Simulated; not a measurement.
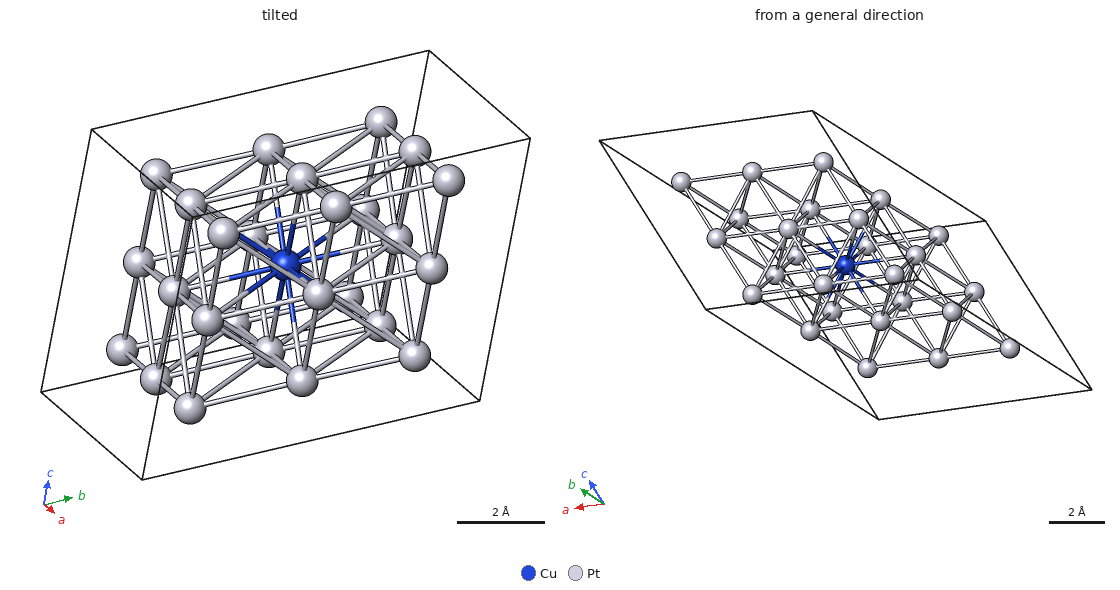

Ball-and-stick drawing of the structure, looking slightly off an axis and from a general direction. The frame is the supercell; atoms at its boundary are shown with their periodic copies. The host is Pt, in a cell of 27 sites, and the cell is neutral.

Q: Name the defect and give its surroundings.

A: Copper on a platinum site (a substitutional impurity). It is bonded to twelve Pt in a cuboctahedral arrangement at about 2.8 Å.

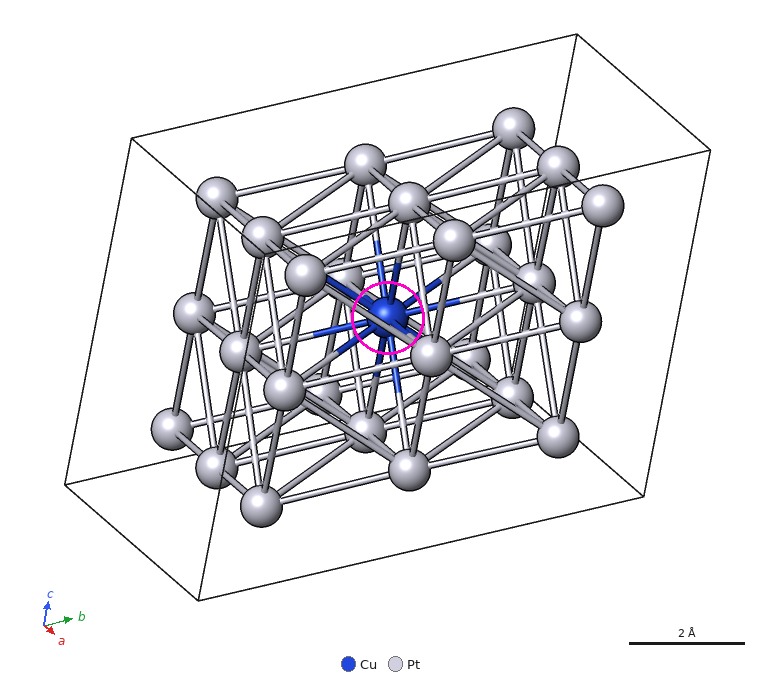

The same cell with a ring at the defect's site.

The atoms were relaxed in the host's cell with the program, DFT PBE, scalar-relativistic, plane waves, PAW.

The PBE relaxation behind this (27 atoms in its input) took 67 s (wall time) on 4 threads of Intel Xeon Platinum 8259CL (Skylake/Cascade Lake), with a peak memory of 2.7 GiB. The machine was shared, and the program was a development build.
